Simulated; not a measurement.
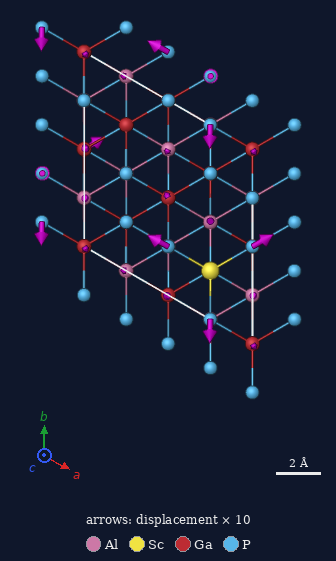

A relaxation of a defect cell of composition ScAl₈Ga₇P₁₆ (coarse preliminary run). The starting structure is drawn; purple arrows show the displacements, 10 times their true length.

A ball-and-stick model of the cell of the calculation, seen along the c axis.

Case: Sc on a Ga site (a), charge +0, atoms relaxed at the host's cell.

Computed with DFT PBE, scalar-relativistic, plane waves, PAW.

Input file:
```yaml
crystal:
  lattice:
    - [0.0, -7.7921502839, -5.5019999428]
    - [0.0, 7.7921502839, -5.5019999428]
    - [7.7921502839, 0.0, 5.5019999428]
  atoms:
    - { symbol: Al, position: [0.5, 0.25, 0.25] }
    - { symbol: Al, position: [0.25, 0.5, 0.25] }
    - { symbol: Al, position: [0.75, 0.0, 0.25] }
    - { symbol: Al, position: [0.0, 0.75, 0.25] }
    - { symbol: Al, position: [0.25, 0.0, 0.75] }
    - { symbol: Al, position: [0.5, 0.75, 0.75] }
    - { symbol: Al, position: [0.0, 0.25, 0.75] }
    - { symbol: Al, position: [0.75, 0.5, 0.75] }
    - { symbol: Sc, position: [0.75, 0.25, 0.0] }
    - { symbol: Ga, position: [0.5, 0.5, 0.0] }
    - { symbol: Ga, position: [0.0, 0.0, 0.0] }
    - { symbol: Ga, position: [0.25, 0.75, 0.0] }
    - { symbol: Ga, position: [0.5, 0.0, 0.5] }
    - { symbol: Ga, position: [0.75, 0.75, 0.5] }
    - { symbol: Ga, position: [0.25, 0.25, 0.5] }
    - { symbol: Ga, position: [0.0, 0.5, 0.5] }
    - { symbol: P, position: [0.7494217228, 0.4994217228, 0.5] }
    - { symbol: P, position: [0.4994217228, 0.7494217228, 0.5] }
    - { symbol: P, position: [0.9994217228, 0.2494217228, 0.5] }
    - { symbol: P, position: [0.2494217228, 0.9994217228, 0.5] }
    - { symbol: P, position: [0.4994217228, 0.2494217228, 0.0] }
    - { symbol: P, position: [0.7494217228, 0.9994217228, 0.0] }
    - { symbol: P, position: [0.2494217228, 0.4994217228, 0.0] }
    - { symbol: P, position: [0.9994217228, 0.7494217228, 0.0] }
    - { symbol: P, position: [0.5005782772, 0.0005782772, 0.25] }
    - { symbol: P, position: [0.2505782772, 0.2505782772, 0.25] }
    - { symbol: P, position: [0.7505782772, 0.7505782772, 0.25] }
    - { symbol: P, position: [0.0005782772, 0.5005782772, 0.25] }
    - { symbol: P, position: [0.2505782772, 0.7505782772, 0.75] }
    - { symbol: P, position: [0.5005782772, 0.5005782772, 0.75] }
    - { symbol: P, position: [0.0005782772, 0.0005782772, 0.75] }
    - { symbol: P, position: [0.7505782772, 0.2505782772, 0.75] }
  host:
    lattice:
      - [3.896075142, 0.0, 0.0]
      - [0.0, 3.896075142, 0.0]
      - [0.0, 0.0, 5.5019999428]
    atoms:
      - { symbol: Al, position: [0.5, 0.5, 0.5] }
      - { symbol: Ga, position: [0.0, 0.0, 0.0] }
      - { symbol: P, position: [0.0, 0.5, 0.2511565544] }
      - { symbol: P, position: [0.5, 0.0, 0.7488434456] }
basis:
  ecutwfc: 420
  xc_grid: 2
kpoints:
  mp_grid: { grid: [1, 1, 1], shift: [0.0, 0.0, 0.0] }
hamiltonian:
  xc: pbe
scf:
  occupations: { method: gaussian, width: 0.01 }
output:
  forces: true
  stress: false
  eigenvalues: true
  charged_corrections:
    defect_position: [0.75, 0.25, 0.0]
    epsilon: [[11.5754, 0.0, 0.0], [0.0, 11.5754, 0.0], [0.0, 0.0, 11.6347]]
relax:
  adjacent_minimum: "off"
  f_tol: 0.025
  max_steps: 45
```

Command:
```bash
dft run input.yaml --threads 4 --pin off --max-ram 10240MiB --backend cpu --events-out ev --progress --plain --runs-dir out
```

> Describe the change and its energy.

After 2 geometry steps the energy has fallen by 0.335 eV per cell of the calculation. The largest force component goes from 1.1 to 0.009 eV/Å. The largest moves, 0.12 Å, are those of P21, P22, P28 and P32. P22 goes along −b. Largest moves by element: P 0.12 Å, Ga 0.03 Å, Al 0.03 Å. Sc stays in place. The cell stays as it was. Among the contacts that change: Sc9–P21 2.388 → 2.508 Å, Al1–P21 2.381 → 2.364 Å, Al1–P26 2.381 → 2.366 Å, Ga10–P21 2.388 → 2.381 Å. Among the angles between lasting bonds that change: P28–Ga16–P29 109.3° → 106.6°, P19–Al7–P32 109.3° → 106.8°, Sc9–P21–Ga10 109.3° → 106.9°. Cost: 12 s on 4 threads of AMD EPYC 7R43 64-Core Processor (Zen 3), on a shared host, peak memory 0.79 GiB.
